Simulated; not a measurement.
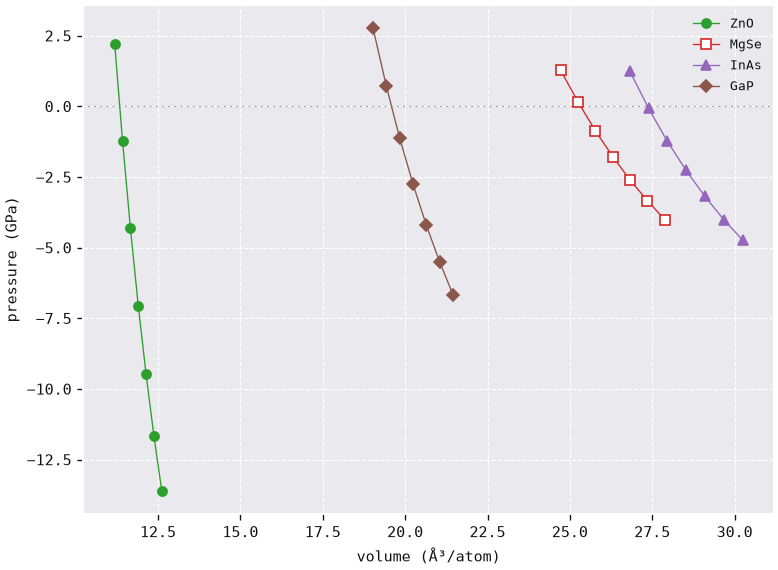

The plot gives the computed pressure against volume, with one curve for each compound, for GaP, InAs, MgSe and ZnO (all in space group P6_3mc (No. 186)).

Computed with an electronic-structure code: all-electron LAPW DFT, no spin polarisation; energies at scaled volumes of the given cell, shape and fractions fixed, counted from the fit's minimum, third-order Birch-Murnaghan fit. Level: LDA.

```tsv
setting	value
occupations	Fermi–Dirac
smearing width	0.05 eV
potentials	all electron LAPW, scalar relativistic
```

Settings that differ: ZnO: k mesh 9×9×5; MgSe: k mesh 7×7×4; InAs: k mesh 7×7×4; GaP: k mesh 8×8×4.

**Order the curves by fitted equilibrium volume, smallest first.**

ZnO 11.335, GaP 19.579, MgSe 25.316, InAs 27.355 Å³/atom.

**Order the curves by fitted bulk modulus, smallest first.**

MgSe 50.8, InAs 60.0, GaP 89.8, ZnO 161.8 GPa.

Note: the atomic fractions, and in a volume scan the shape, are frozen while scaling, which makes layered, chain and framework solids too stiff.

Cost: 4 timed runs behind this (LDA equation of state; inputs of 4 atoms) took 88 s to 3.4 min of wall time each, on 2 threads of various Arm Neoverse and Intel Xeon processors. The hosts were shared, and the program was a development build.
